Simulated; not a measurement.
VRu: several calculations on one system

## 1. Relaxation

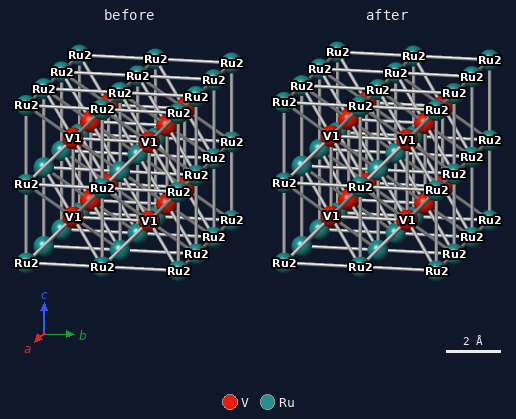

The structure of a crystal of VRu (set up in P4/mmm) before (left) and after (right) a relaxation, at one scale.

A ball-and-stick model of the cell of the calculation, repeated 3 × 2 × 2 with one cell outlined, seen slightly off an axis.

Case: biaxial strain in the a-b plane of -2.0 %; c and atoms relaxed.

These are results of an electronic-structure code, DFT PBEsol, scalar-relativistic, plane waves, PAW, not measurements.

The input:
```yaml
crystal:
  lattice:
    - [2.9117862788, 0.0, 0.0]
    - [0.0, 2.9117862788, 0.0]
    - [0.0, 0.0, 3.0068650144]
  atoms:
    - { symbol: V, position: [0.5, 0.5, 0.5], spin: 0.3 }
    - { symbol: Ru, position: [0.0, 0.0, 0.0] }
basis:
  ecutwfc: 420
kpoints:
  mp_grid: { grid: [14, 14, 14] }
hamiltonian:
  xc: pbesol
scf:
  occupations: { method: gaussian, width: 0.1 }
output:
  forces: true
  stress: true
  eigenvalues: true
  populations: true
magnetization:
  spin_polarized: true
relax:
  adjacent_minimum: "off"
  f_tol: 0.008
  max_steps: 40
  cell: { stress_tol: 0.05, fix: [a, b, gamma] }
```

Question: Describe what moved and what it gained.

Answer: After 2 accepted moves (3 points after the start) the energy has fallen by 4.3 meV per atom. All forces vanish by symmetry, so only the cell relaxes. Pressure: 8.30 GPa at the start and 2.86 GPa at the end. The SCF was repeated once at an unchanged geometry on a basis and grid sized afresh for the cell, which shifted the energy by 0.1 meV per atom at most. The atoms keep their places relative to the cell (all moves are under 0.005 Å). The drawn cell changes as follows: a = b unchanged at 2.912 Å, c 3.007 → 3.065 Å (+1.9 %); the volume changes by +1.9 %. Some distances before and after: Ru2–Ru2 3.007 → 3.065 Å, V1–V1 3.007 → 3.065 Å, V1–Ru2 2.549 → 2.567 Å. The space group stays P4/mmm (No. 123). The program noted that the starting moments weren't kept. The run took roughly 2.3 core-minutes on a shared host.

## 2. Relaxation

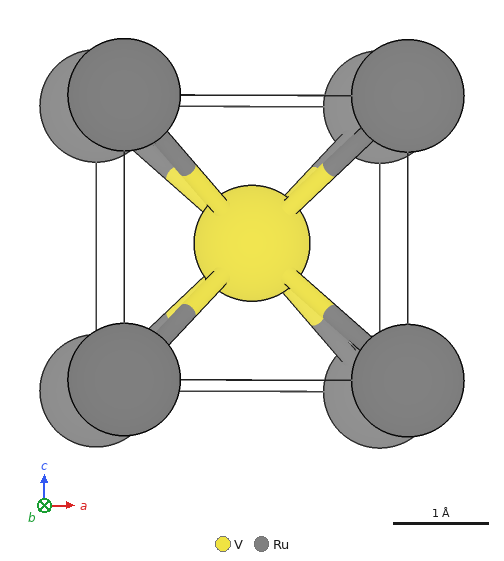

Starting structure of crystalline VRu (set up in Pm-3m). The picture is a ball-and-stick view of the cell of the calculation, seen from a free direction.

Method: DFT PBEsol, scalar-relativistic, plane waves, PAW.

Input file:
```yaml
crystal:
  lattice:
    - [3.0, 0.0, 0.0]
    - [0.0, 3.0, 0.0]
    - [0.0, 0.0, 3.0]
  atoms:
    - { symbol: V, position: [0.5, 0.5, 0.5], spin: 0.21 }
    - { symbol: Ru, position: [0.0, 0.0, 0.0] }
basis:
  ecutwfc: 420
kpoints:
  mp_grid: { grid: [14, 14, 14] }
hamiltonian:
  xc: pbesol
scf:
  occupations: { method: gaussian, width: 0.1 }
output:
  forces: true
  stress: true
  eigenvalues: true
  populations: true
magnetization:
  spin_polarized: true
relax:
  adjacent_minimum: "off"
  f_tol: 0.005
  max_steps: 80
  cell: { stress_tol: 0.05 }
```

Predict the outcome.

The energy falls by 8.9 meV per atom in 3 accepted moves (4 points after the start). All forces vanish by symmetry, so only the cell relaxes. The pressure goes from −7.14 to 0.00 GPa. The SCF was repeated once at an unchanged geometry on a basis and grid sized afresh for the cell, which shifted the energy by 0.2 meV per atom at most. No atom moves by more than 0.005 Å relative to the cell. The drawn cell changes as follows: a = b = c 3.000 → 2.971 Å (−1.0 %); the volume changes by −2.9 %. Among the contacts that change: V1–V1 3.000 → 2.971 Å, V1–Ru2 2.598 → 2.573 Å.

Step by step:

| step | E − E(0), meV/atom | pressure, GPa | volume, Å³/atom | note |
| --- | --- | --- | --- | --- |
| 0 | 0.00 | -7.14 | 13.500 |  |
| 1 | -6.54 | 4.19 | 12.917 |  |
| 2 | -8.99 | -0.25 | 13.127 |  |
| 3 | -9.00 | -0.01 | 13.115 |  |
| 4 | -8.85 | 0.00 | 13.115 | same geometry, new basis |

After the run, drawn alike:

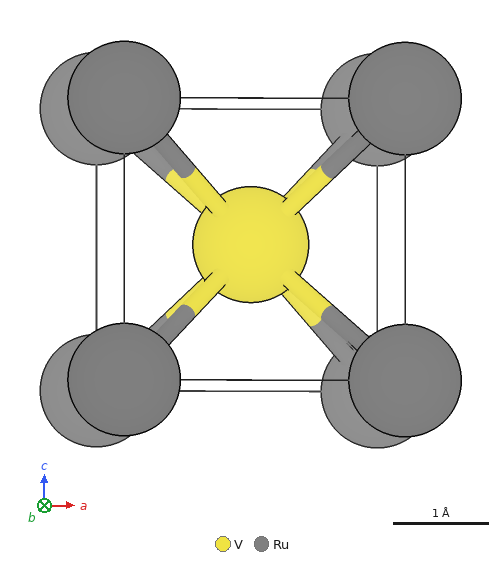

## 3. A change

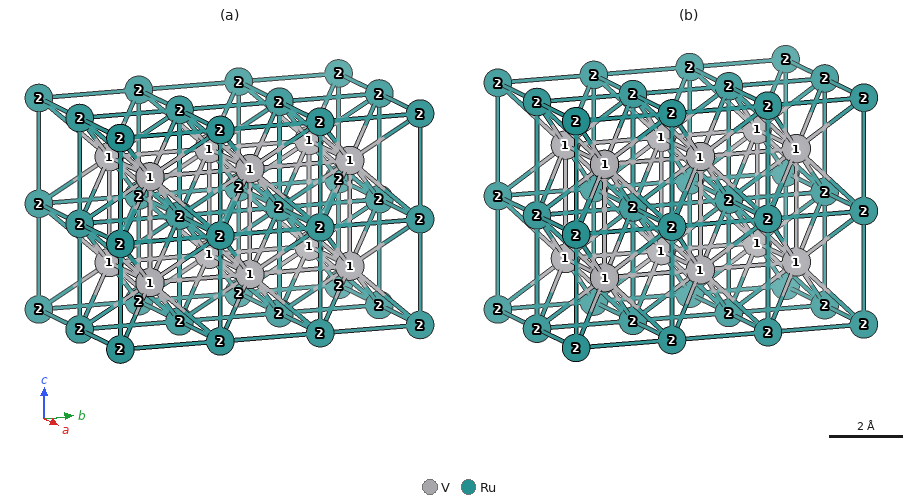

Left: solid VRu (set up in Pm-3m). Right: the same structure after one change, at the same scale. Style: ball-and-stick. Shown: the cell of the calculation, repeated 2 × 3 × 2 with one cell outlined, slightly off an axis.

All numbers below come from DFT PBEsol, scalar-relativistic, plane waves, PAW. Settings: plane-wave cutoff 420 eV; k-point mesh 14 × 14 × 14; occupations gaussian; smearing width 0.1 eV; collinear spin.

What was changed?

Biaxial strain in the a–b plane, −4.0 %, is applied. The c axis and the atoms are relaxed.

What does the change do?

The energy rises by 26.3 meV per atom. Pressure: 0.0 GPa before, 4.7 GPa after. The principal stresses (compression positive) are 0.0 GPa along c and 7.0 GPa across it. The absolute magnetisation per cell goes from 0.33 to 0.00 μB (net moment 0.30 and 0.00 μB). The volume changes by −1.2 %, with a = b 2.971 → 2.852 Å (−4.0 %), c 2.971 → 3.185 Å (+7.2 %). The atoms keep their places relative to the cell (all moves are under 0.005 Å). Among the bonded contacts that change: V–V 2.971 → 2.852 to 3.185 Å, Ru–Ru 2.971 → 2.852 to 3.185 Å. The space group (tolerance 0.01 Å) goes from Pm-3m (No. 221) to P4/mmm (No. 123).
